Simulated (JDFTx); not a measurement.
## A series of single points on K₂Se

System: K₂Se (Fm-3m, 3 atoms in the cell).
Method: Kohn-Sham DFT of a periodic cell, PBEsol, PseudoDojo-SR-PBEsol-0.4.1-standard, no spin polarisation (JDFTx 1.7.0 (patched build)).

The 7 runs differ only in the geometry, by an even scaling of the cell at fixed fractional positions. The structure derives from an entry of the Crystallography Open Database.

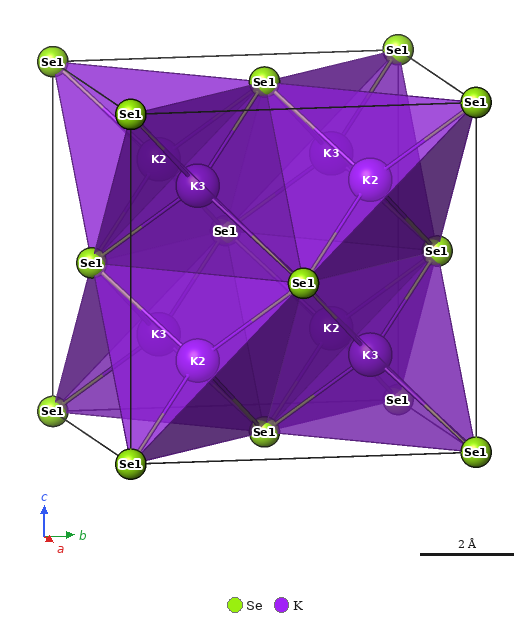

Figure 1. The structure of run 4 (polyhedral view of the cell 4 times as large as that of the calculation, set on its symmetry axes, seen slightly off an axis; polyhedra are completed across the faces of the cell; atoms are numbered from 1 in the order of the input). An atom can appear more than once, as a periodic image.

### Input of run 4
```
lattice \
    0.0000000000     7.2527688663     7.2527688663 \
    7.2527688663     0.0000000000     7.2527688663 \
    7.2527688663     7.2527688663     0.0000000000
coords-type Lattice
ion Se     0.0000000000     0.0000000000     0.0000000000 1
ion K      0.7500000000     0.7500000000     0.7500000000 1
ion K      0.2500000000     0.2500000000     0.2500000000 1

ion-species pseudo/Se.upf
ion-species pseudo/K.upf
elec-cutoff 43 344
elec-ex-corr gga-PBEsol
kpoint-folding 6 6 6
elec-smearing Fermi 0.0018374661
elec-n-bands 24
electronic-SCF nIterations 100 energyDiffThreshold 1e-09
electronic-minimize nIterations 30 energyDiffThreshold 1e-7
forces-output-coords Cartesian

dump-name run.$VAR
dump End Ecomponents EigStats BandEigs Kpoints Forces Stress
```

Command:
```bash
jdftx -c 1 -i K2Se.in -o K2Se.out
```

Lattice vectors (Å) and fractional positions of run 4:
```
   0.000000    3.838000    3.838000
   3.838000    0.000000    3.838000
   3.838000    3.838000    0.000000
Se  0.000000  0.000000  0.000000
K   0.750000  0.750000  0.750000
K   0.250000  0.250000  0.250000
```

Run 6 differs from it as follows:
```diff
-    0.0000000000     7.2527688663     7.2527688663 \
-    7.2527688663     0.0000000000     7.2527688663 \
-    7.2527688663     7.2527688663     0.0000000000
+    0.0000000000     7.3482109807     7.3482109807 \
+    7.3482109807     0.0000000000     7.3482109807 \
+    7.3482109807     7.3482109807     0.0000000000
```

### Results, with one run withheld

| run | volume per atom (Å³) | free energy per atom, from the lowest run given (meV) | pressure (GPa) | gap on the mesh (eV) |
| --- | --- | --- | --- | --- |
| 1 | 35.428 | 2.58 | 0.68 | 2.19 |
| 2 | 36.182 | 0.38 | 0.27 | 2.14 |
| 3 | 36.936 | 0.00 | −0.11 | 2.10 |
| 4 | 37.690 | 1.25 | −0.43 | 2.06 |
| 5 | 38.444 | 3.97 | −0.72 | 2.02 |
| 6 | 39.197 | ? | ? | ? |
| 7 | 39.951 | 13.17 | −1.22 | 1.94 |

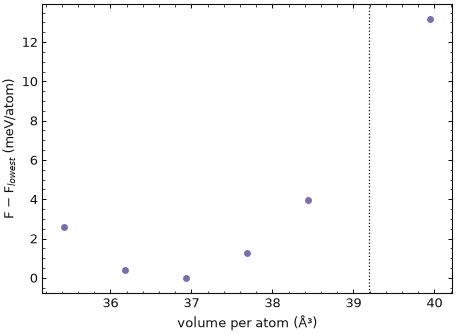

Figure 2. Free energy per atom of the runs given; the dotted line marks run 6.

What should run 6 give?

A cubic polynomial in V^(−2/3) (the Birch–Murnaghan form), fitted to the 6 runs given, misses them by under 0.01 meV per atom. With x = V^(−2/3) − 0.08943 Å⁻², it reads F = 0.57387 − 1181.7 x + 5.4378e+05 x² + 1.2867e+06 x³ (meV per atom). At run 6 it gives 7.98 meV per atom, and the run itself gives 7.99. The slope of the fit gives a pressure −dF/dV of −0.98 GPa there, and the run prints −0.99 GPa. The fit has its minimum at 36.723 Å³ per atom, where V d²F/dV² gives 17.4 GPa: the bulk modulus at this level, since symmetry fixes the shape and the positions. The gap on the mesh goes, without turning, from 2.19 eV in run 1 to 1.94 eV in run 7; run 6 has 1.98 eV. These are gaps of this functional on this mesh, which can miss the band edges; they aren't the measured gap.

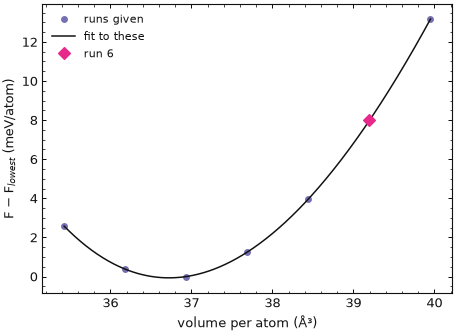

Figure 3. The fit and the withheld run.

### Some lines of the output (run 6)
```
[...]
unit cell volume = 793.551
     Etot =     -168.2567795136628206
        F =     -168.2567795136864675
	HOMO-LUMO gap: +0.072725
	Optical gap  : +0.076614 at state 0 ( [ +0.000000 +0.000000 +0.000000 ] spin 0 )
```

Notes on the run: WARNING: large normalization error in atomic orbital 2s (integral: 0.981092).

Timing: 7 timed runs behind this (PBEsol equation of state; inputs of 3 atoms) took 2.1 to 2.8 min of wall time each (median 2.5 min), on one thread of Intel Xeon 6975P-C (Granite Rapids). The hosts were shared, so the times are rough.
